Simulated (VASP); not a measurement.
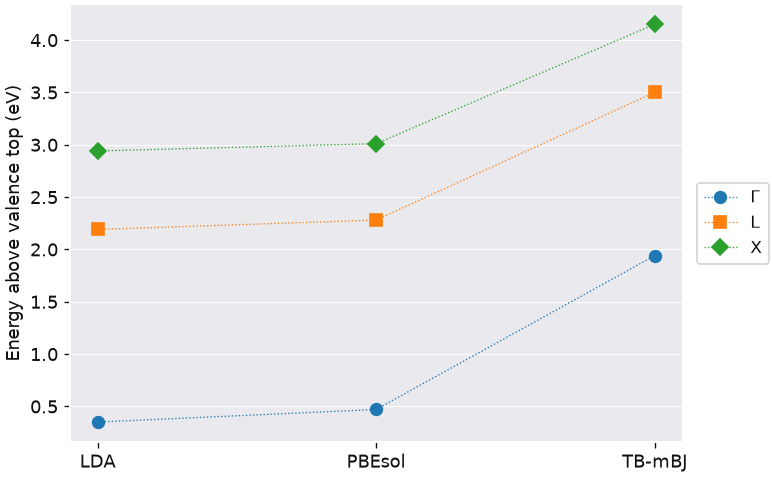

Lowest conduction level at each named k point, counted from the valence-band top at Γ, by several methods on one cell of zincblende CdSe, space group F-43m (No. 216), 2 atoms in the primitive cell; cubic a = 6.092 Å. All runs are without spin-orbit coupling and carry no moments.

| method | program | Γ (eV) | L (eV) | X (eV) |
| --- | --- | --- | --- | --- |
| LDA | VASP | 0.35 | 2.19 | 2.94 |
| PBEsol | VASP | 0.47 | 2.28 | 3.01 |
| TB-mBJ | VASP | 1.94 | 3.50 | 4.15 |

What does r2SCAN give? It was run as: r2SCAN, VASP PAW PBE potentials, release 64 (Cd, Se), 8×8×8 k mesh, 520 eV cutoff, Gaussian smearing of 0.03 eV (VASP 6.6.1).

A meta-GGA of this kind opens the gap over the LDA and GGA values shown, the highest of which is 0.47 eV (PBEsol) at Γ. r2SCAN gives 1.08 eV at Γ, 2.86 eV at L and 3.47 eV at X, which is +0.73 eV from LDA at Γ.

Does r2SCAN shift these levels rigidly from LDA?

The shifts are +0.73 eV at Γ, +0.67 eV at L and +0.53 eV at X, and at points that aren't plotted +0.56 eV (K) and +0.61 eV (W): over the named points that both runs hold, a spread of 0.20 eV on a mean of 0.62 eV, so one shift describes them only roughly.

How do the methods rank at Γ?

From low to high: LDA 0.35, PBEsol 0.47, r2SCAN 1.08, TB-mBJ 1.94 eV.

Settings. LDA: VASP PAW LDA potentials, release 64 (Cd, Se), 8×8×8 k mesh, 520 eV cutoff, Gaussian smearing of 0.03 eV (VASP 6.6.1). PBEsol: VASP PAW PBE potentials, release 64 (Cd, Se), 8×8×8 k mesh, 600 eV cutoff, Gaussian smearing of 0.03 eV (VASP 6.6.1). TB-mBJ: VASP PAW PBE potentials, release 64 (Cd, Se), 8×8×8 k mesh, 520 eV cutoff, Gaussian smearing of 0.03 eV (VASP 6.6.1).

Spin-orbit coupling is left out, which matters for Se. The usual form of CdSe is wurtzite, though both occur. The cell was relaxed beforehand with PBEsol. LDA, GGA and most meta-GGA functionals understate gaps. PBEsol, r2SCAN and TB-mBJ: the PAW data sets were made with another functional. TB-mBJ: this is a model potential built to give gaps, with no total energy.

Wall times with 2 atoms in the input: PBEsol cell relaxation, 22 s on 8 MPI ranks; LDA band structure, 49 s on one MPI rank; TB-mBJ band structure, 2.2 min on one MPI rank; r2SCAN band structure, 3.1 min on one MPI rank. They ran on Intel Xeon Platinum 8259CL (Skylake/Cascade Lake). Launch command of the longest: `mpirun -np 1 vasp_std > vasp.out`. This isn't a like-for-like benchmark. The hosts were shared with other jobs.
